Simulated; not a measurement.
Rb2HgO2 (space group I4/mmm, No. 139): a calculation's input that goes back to an entry of the Crystallography Open Database (an earlier step may have relaxed or displaced it).

```cif
data_structure
_symmetry_space_group_name_H-M 'P 1'
_symmetry_Int_Tables_number 1
_cell_length_a 4.1300
_cell_length_b 4.1300
_cell_length_c 14.1900
_cell_angle_alpha 90.000
_cell_angle_beta 90.000
_cell_angle_gamma 90.000
_cell_volume 242.04
loop_
_atom_site_label
_atom_site_type_symbol
_atom_site_fract_x
_atom_site_fract_y
_atom_site_fract_z
_atom_site_occupancy
Rb1 Rb 0.00000 0.00000 0.33800 1
Rb2 Rb 0.50000 0.50000 0.16200 1
Hg1 Hg 0.00000 0.00000 0.00000 1
O1 O 0.00000 0.00000 0.13800 1
O2 O 0.50000 0.50000 0.36200 1
Rb3 Rb 0.50000 0.50000 0.83800 1
Rb4 Rb 0.00000 0.00000 0.66200 1
Hg2 Hg 0.50000 0.50000 0.50000 1
O3 O 0.50000 0.50000 0.63800 1
O4 O 0.00000 0.00000 0.86200 1
```

Bonds are taken as Hg–O below 2.2 Å and O–Rb below 3.3 Å. Atoms with one bond or none are removed and atoms with two bonds are replaced by edges, until no such atom is left.

Derive the underlying net.

The result is a binodal (5,6)-connected, three-periodic net: Rb is a 5-connected node; O is a 6-connected node, in the ratio 1:1. Hg becomes part of the edges. It is a single net, without interpenetration.

```tsv
node	links	point symbol	coordination sequence
Rb	5	4⁸·6²	5 17 38 61 97 146 185 245 326 377
O	6	4⁸·6⁶·8	6 17 36 65 98 138 194 249 308 393
```

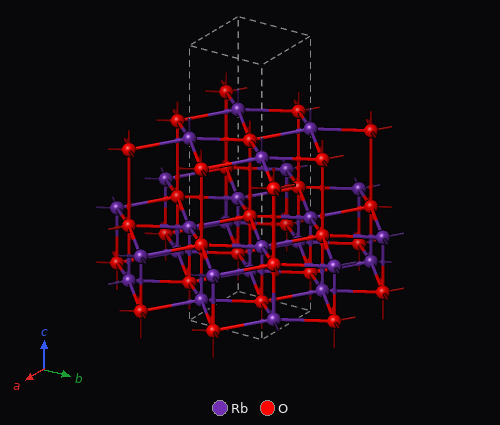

Nodes are coloured by element. Edges to nodes outside the piece are drawn as stubs.

The PBEsol single point behind this (5 atoms in its input) took 11 s of wall time on one thread (processor not recorded). The program was a development build.
